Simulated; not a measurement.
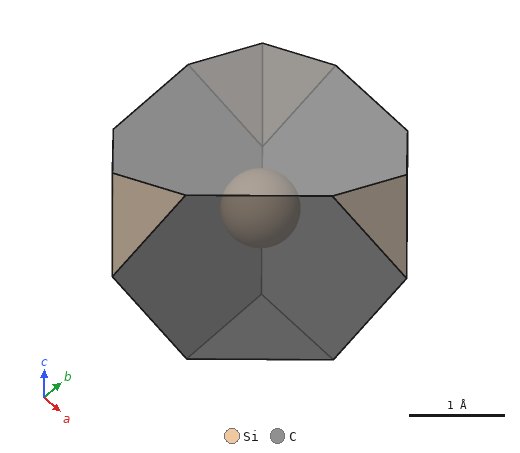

The polyhedron is the computed Voronoi (Dirichlet) cell of the central atom: each face lies in the plane that bisects the line to a neighbour. Central atom: Si (2b) in SiC; faces take the colour of the neighbour behind them. Origin: the geometry relaxed with DFT PBE, scalar-relativistic, plane waves, PAW.

SiC, space group P6_3mc (No. 186), a = 3.092 Å, b = 3.092 Å, c = 5.074 Å, α = 90.00°, β = 90.00°, γ = 120.00°

```tsv
site	Wyckoff	x	y	z
Si	2b	0.3333	0.6667	0.4996
C	2b	0.3333	0.6667	0.8754
```

Q: What is the volume of this Voronoi cell?

A: 10.5 Å³, equal to the mean volume per atom.

Q: Tabulate the neighbours by distance and solid angle.

A:
```
neighbour  faces  distance (Å)  solid angle (% of sphere)
        C      4          1.89                       89.5
       Si      6          3.09                        7.6
        C      1          3.17                        2.9
```

Cost: a run of the PBE cell relaxation behind this (4 atoms in its input) took 28 s of wall time on one thread of Arm Neoverse V2, with a peak memory of 0.34 GiB. The host was shared with other jobs. The program was a development build.
